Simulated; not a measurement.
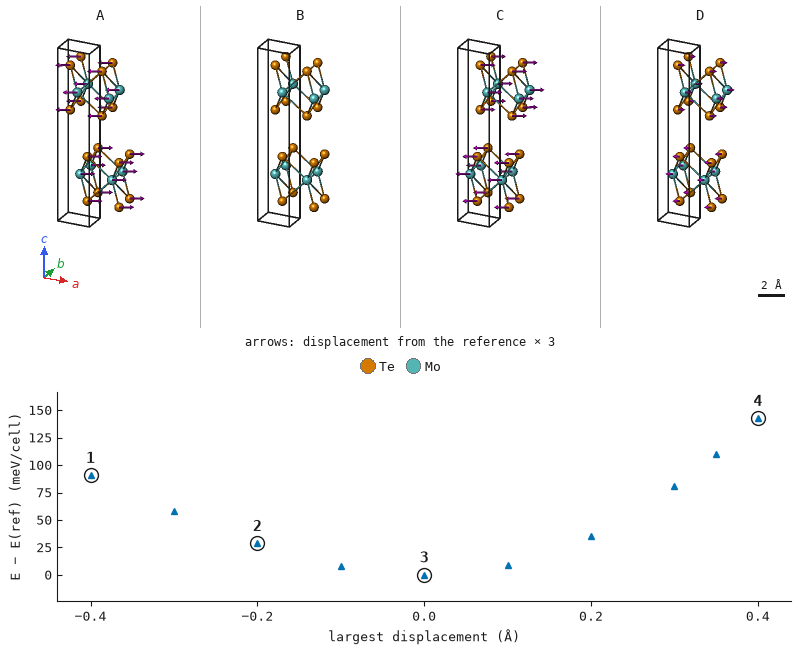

Energy scan for a crystal of Te$_{2}$Mo (P6_3/mmc), in which a normal mode at the zone centre (one arbitrary combination within a set of 2 degenerate modes) is frozen in with the cell fixed, the amplitude being the largest displacement of an atom. The frames are shuffled; the numbered points of the plot belong to them. The picture is a ball-and-stick view of the cell of the calculation, repeated 2 × 2 × 1 with one cell outlined, seen slightly off an axis. Purple arrows: displacements from the reference.

Theory: DFT PBEsol, scalar-relativistic, plane waves, PAW. Settings: plane-wave cutoff 420 eV; k-point mesh 12 × 12 × 2; occupations gaussian; smearing width 0.05 eV; no spin polarisation. Energies (free energies at the smearing named) are counted from the relaxed crystal.

### Which frame belongs to which numbered point?

Point 1 is frame C (the amplitude −0.40 Å, 90.6 meV/cell); 2 is frame D (the amplitude −0.20 Å, 28.6 meV/cell); 3 is frame B (the amplitude 0.00 Å, 0.0 meV/cell); 4 is frame A (the amplitude 0.40 Å, 142.5 meV/cell). The harmonic wavenumber of the mode is 25 cm⁻¹, a stable vibration. Of the computed points the lowest is at the amplitude 0.00 Å, 0.0 meV/cell. The well is lopsided: at ±0.40 Å the energy is 1.6 times higher on the positive side.

Wall time of the runs, where recorded: PBEsol single point (10 runs, 6 atoms), 29 to 86 s each; PBEsol phonon run, 4.1 min. They ran on 2 threads of Intel Xeon at 2.5 GHz (Skylake/Cascade Lake). This isn't a like-for-like benchmark. The hosts were shared, so the times are rough. The program was a development build.
